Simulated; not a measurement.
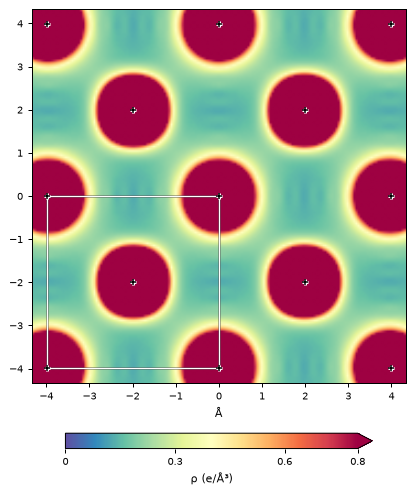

The valence pseudo-density on a plane through atoms (crosses mark nuclei in the plane).

Level of theory: Kohn-Sham DFT of a periodic cell, PBEsol, built-in PAW.

Candidates:
A. Ti₃Ni, a = 3.99 Å, b = 3.99 Å, c = 3.99 Å, α = 90.00°, β = 90.00°, γ = 90.00°. Space group Pm-3m; a cell that goes back to a database of computed crystals (as listed there, or changed since), not necessarily the ambient phase; computed pressure about −9 GPa in this cell; the program warned that a starting moment wasn't kept; spin-polarised, but the moments vanished.
B. Co₂Ge, a = 3.85 Å, b = 3.85 Å, c = 5.02 Å, α = 90.00°, β = 90.00°, γ = 120.00°. Space group P6₃/mmc; a cell that goes back to a database of computed crystals (as listed there, or changed since), not necessarily the ambient phase; computed pressure about 11 GPa in this cell; the program warned that a starting moment wasn't kept; spin-polarised, but the moments vanished.
C. BeAu, a = 4.66 Å, b = 4.66 Å, c = 4.66 Å, α = 90.00°, β = 90.00°, γ = 90.00°. Space group P2₁3.

Q: Which candidate gave the map?

A: Candidate A: Ti₃Ni on the (001) plane of the conventional cell, which holds Ni and Ti. Ti–Ni (2.82 Å): the density is about 0.22 e/Å³ at the midpoint.

Wall time of the runs: PBEsol single point (4 atoms), 6.7 s on one thread of Intel Xeon at 2.3 GHz; PBEsol relaxation (6 atoms), 14 s on 2 threads of Arm Neoverse V2; PBEsol cell relaxation (8 atoms), 16 s on 4 threads of Arm Neoverse V2. The times give a sense of scale, and aren't a controlled comparison. The hosts were shared with other jobs. The program was a development build.
